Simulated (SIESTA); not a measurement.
## Energy of Ni along an even scaling of the cell

System: Ni (Fm-3m, 1 atom in the cell).
Method: Kohn-Sham DFT of a periodic cell, PBE, PseudoDojo 0.4 standard NC, numerical atomic orbitals, spin-polarised (SIESTA 5.4.2).

The 7 runs differ only in the geometry, by an even scaling of the cell at fixed fractional positions. The structure derives from a Materials Project entry.

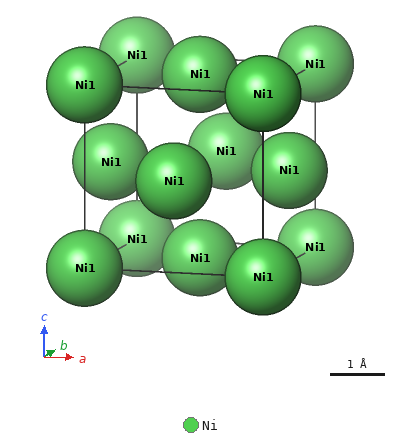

Figure 1. The structure of run 4 (spheres-only view of the cell 4 times as large as that of the calculation, set on its symmetry axes, seen slightly off an axis; atoms are numbered from 1 in the order of the input).

### Input of run 4
```
SystemName                      Ni
SystemLabel                     Ni
NumberOfSpecies                 1
NumberOfAtoms                   1
%block ChemicalSpeciesLabel
  1  28 Ni
%endblock ChemicalSpeciesLabel

LatticeConstant                 1.0 Ang
%block LatticeVectors
     0.0000000000     1.7375729330     1.7375729330
     1.7375729330     0.0000000000     1.7375729330
     1.7375729330     1.7375729330     0.0000000000
%endblock LatticeVectors
AtomicCoordinatesFormat         Fractional
%block AtomicCoordinatesAndAtomicSpecies
     0.0000000000     0.0000000000     0.0000000000  1  Ni
%endblock AtomicCoordinatesAndAtomicSpecies

%block kgrid.MonkhorstPack
   13   0   0  0.0
    0  13   0  0.0
    0   0  13  0.0
%endblock kgrid.MonkhorstPack
XC.Functional                   GGA
XC.Authors                      PBE
PAO.BasisSize                   DZP
PAO.EnergyShift                 0.002 Ry
Mesh.Cutoff                     800 Ry
Spin                            polarized
%block DM.InitSpin
    1   1.000
%endblock DM.InitSpin
OccupationFunction              FD
ElectronicTemperature           0.05 eV
MaxSCFIterations                200
SCF.MustConverge                false
SCF.Mixer.Method                Pulay
SCF.Mixer.Weight                0.1
SCF.Mixer.History               10
SCF.DM.Tolerance                5.0e-05
SCF.H.Tolerance                 1.0e-03 eV
WriteForces                     true
Charge.Mulliken                 end
Charge.Hirshfeld                end
Charge.Voronoi                  end
SaveRho                         true
SaveElectrostaticPotential      true
```

Command:
```bash
siesta Ni.fdf > Ni.out 2>&1
```

Lattice vectors (Å) and fractional positions of run 4:
```
   0.000000    1.737573    1.737573
   1.737573    0.000000    1.737573
   1.737573    1.737573    0.000000
Ni  0.000000  0.000000  0.000000
```

Run 2 has the same physical settings and fractional positions; its lattice vectors (Å) are:
```
   0.000000    1.714089    1.714089
   1.714089    0.000000    1.714089
   1.714089    1.714089    0.000000
```

### Results, with one run withheld

```tsv
run	volume per atom (Å³)	free energy per atom, from the lowest run given (meV)	pressure (GPa)
1	9.862	66.40	24.79
2	10.072	?	?
3	10.282	20.68	12.10
4	10.492	7.49	7.98
5	10.702	0.20	2.98
6	10.912	0.00	−2.22
7	11.122	5.03	−5.33
```

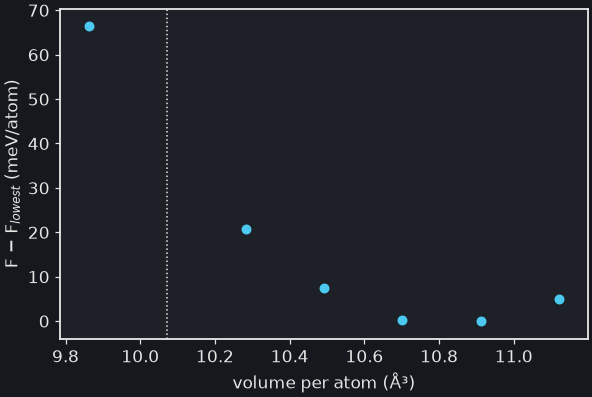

Figure 2. Free energy per atom of the runs given; the dotted line marks run 2.

What should run 2 give?

A cubic polynomial in V^(−2/3) (the Birch–Murnaghan form), fitted to the 6 runs given, misses them by at most 0.27 meV per atom. With x = V^(−2/3) − 0.20791 Å⁻², it reads F = 4.923 + 3037.4 x + 3.9569e+05 x² − 4.022e+06 x³ (meV per atom). At run 2 it gives 40.32 meV per atom, and the run itself gives 39.49. The slope of the fit gives a pressure −dF/dV of 17.45 GPa there, and the run prints 16.89 GPa. The two needn't agree exactly: the fit is approximate, and the printed stress carries an error of its own. The fit has its minimum at 10.831 Å³ per atom, where V d²F/dV² gives 241 GPa: the bulk modulus at this level, since symmetry fixes the shape and the positions.

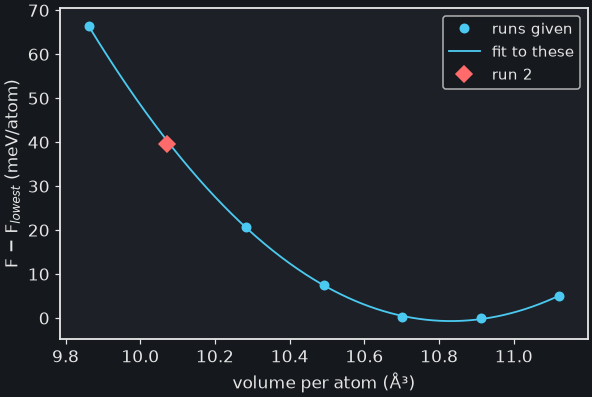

Figure 3. The fit and the withheld run.

### Some lines of the output (run 2)
```
[...]
outcell: Cell volume (Ang**3)        :     10.0723
stepf: Fermi-Dirac step function
siesta: Etot    =     -4564.634187
siesta: FreeEng =     -4564.646353
        iscf     Eharris(eV)        E_KS(eV)     FreeEng(eV)     dDmax    Ef(eV) dHmax(eV)
siesta: E_KS(eV) =            -4565.4186
siesta: E_KS - E_eggbox =     -4565.4186
siesta: Etot    =     -4565.418623
siesta: FreeEng =     -4565.430733
siesta:         Fermi =      -5.360971
siesta: Cell volume =         10.072340 Ang**3
    Orbital volume contribution        =           0.838547 eV
```

Notes: With a small basis of atomic orbitals these values can differ much from converged plane-wave results.

Timing: 7 timed runs behind this (PBE single point) took 42 to 45 s of wall time each (median 42 s), on one thread of Arm Neoverse V2. The hosts were shared, so the times are rough.
